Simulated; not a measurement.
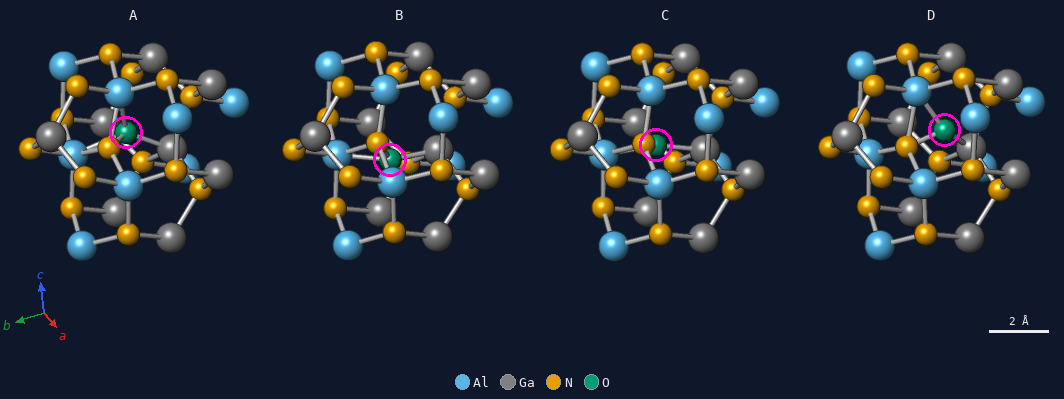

4 geometries from a converged minimum-energy path of a defect cell of composition Al$_{4}$Ga$_{4}$N$_{8}$O (17 atoms in the cell), shuffled. A ball-and-stick model of the atoms within 4.3 Å of the middle of the path, seen from a free direction. The moving atom is ringed, with any periodic copies. Bonds to atoms that aren't drawn are left out.

These are results of DFT PBE, scalar-relativistic, plane waves, PAW, not measurements. Run with plane-wave cutoff 420 eV; k-point mesh 2 × 2 × 2; Gaussian smearing 0.02 eV; 3 movable images; climbing image.

Q: Which frame is the top of the path?

A: A. In order along the path, whose images run from 0 to 4: B (image 0, 0.000 eV), C (image 1, +0.111 eV), A (image 2, +0.173 eV), D (image 4, 0.000 eV). The O atom travels furthest, 1.47 Å from end to end, along [−1 −1 0], on a path that bends up to 0.59 Å away from the straight line. At the highest image its nearest neighbour (N) is 1.51 Å away, against 1.47 Å at the start, and the surrounding atoms stand up to 0.21 Å off the mean of their end positions.

Limits of the set-up: the periodic images lie only 6.0 Å apart, so the values are limited by the cell's size.

The run took 18 s on 4 threads of AMD EPYC 9R45 96-Core Processor (Zen 5) (shared host), peak memory 0.93 GiB.
